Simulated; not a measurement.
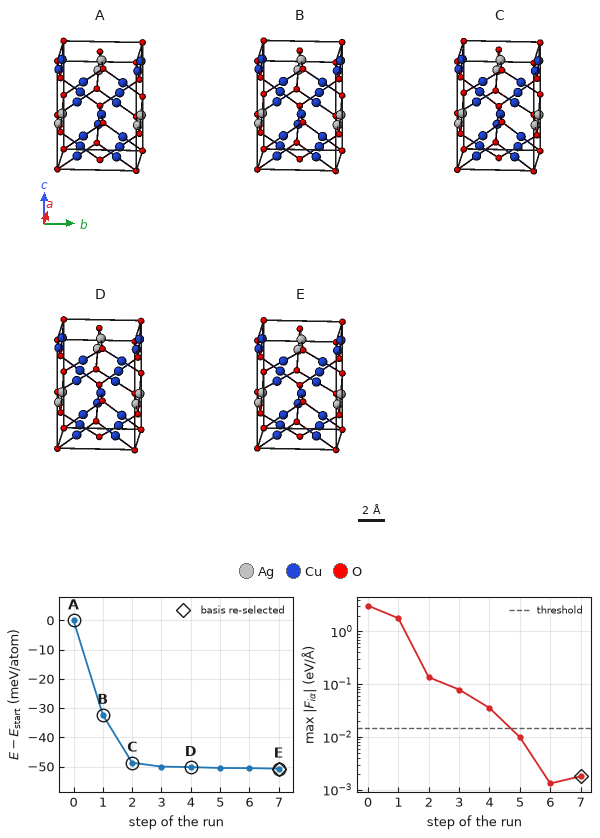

Frames of a relaxation of a crystal of Cu3AgO2 (set up in Imma), marked on the history of the run. A ball-and-stick model of the conventional cell (2 times the calculation's cell), seen from a free direction. Lengths and directions refer to the drawn axes.

Case: 2 of 8 Cu sites taken by Ag, cell and atoms relaxed.

All numbers below come from DFT PBE+U, scalar-relativistic, plane waves, PAW. (plane-wave cutoff 420 eV; k-point mesh 8 × 8 × 8; occupations gaussian; smearing width 0.1 eV; U Cu 4.0 eV; no spin polarisation; cell and atoms relaxed; force threshold 0.015 eV/Å; at most 60 steps)

Describe the path.

Answer. Over 6 accepted moves (7 points after the start) the energy falls by 50.7 meV per atom. The largest force component goes from 3.1 to 0.0018 eV/Å. The pressure goes from 1.66 to 0.00 GPa. The SCF was repeated once at an unchanged geometry on a basis and grid sized afresh for the cell, which shifted the energy by 0.2 meV per atom at most. The largest moves relative to the cell, 0.19 Å, are those of O atoms. Cu and Ag stay in place. Cell: a 6.295 → 6.365 Å (+1.1 %), b 6.295 → 6.279 Å (−0.3 %), c 8.903 → 8.864 Å (−0.4 %). Volume +0.4 %. Some distances before and after: Ag–O 1.928 → 2.051 Å, Cu–O 1.928 → 1.820 Å. Bond angles that change, for instance: Cu–O–Cu 109.5° → 119.2°, Ag–O–Ag 109.5° → 101.7°. The space group stays Imma (No. 74). The run took 9 min on 2 threads of Oxide Virtual Turin-like Processor (Zen 5) (shared host), peak memory 2.2 GiB. Energy changes below include the shifts from bases selected anew. From step 0 to 1: O atoms move most (0.06 Å), volume +0.9 %, energy −32.3 meV per atom. From step 1 to 2: O atoms move most (0.09 Å), volume −2.4 %, energy −16.3 meV per atom. From step 2 to 4: volume +2.1 %, energy −1.5 meV per atom. From step 4 to 7: O atoms move most (0.04 Å), volume −0.1 %, energy −0.5 meV per atom.

```tsv
step	E − E(0), meV/atom	largest force component, eV/Å	pressure, GPa	volume, Å³/atom	note
0	0.00	3.0819	1.66	14.701	
1	-32.33	1.7825	-0.07	14.836	
2	-48.67	0.1354	2.08	14.480	
3	-50.00	0.0793	-0.22	14.813	
4	-50.17	0.0355	-0.03	14.783	
5	-50.47	0.0099	0.01	14.767	
6	-50.51	0.0013	-0.01	14.762	
7	-50.68	0.0018	0.00	14.762	same geometry, new basis
```
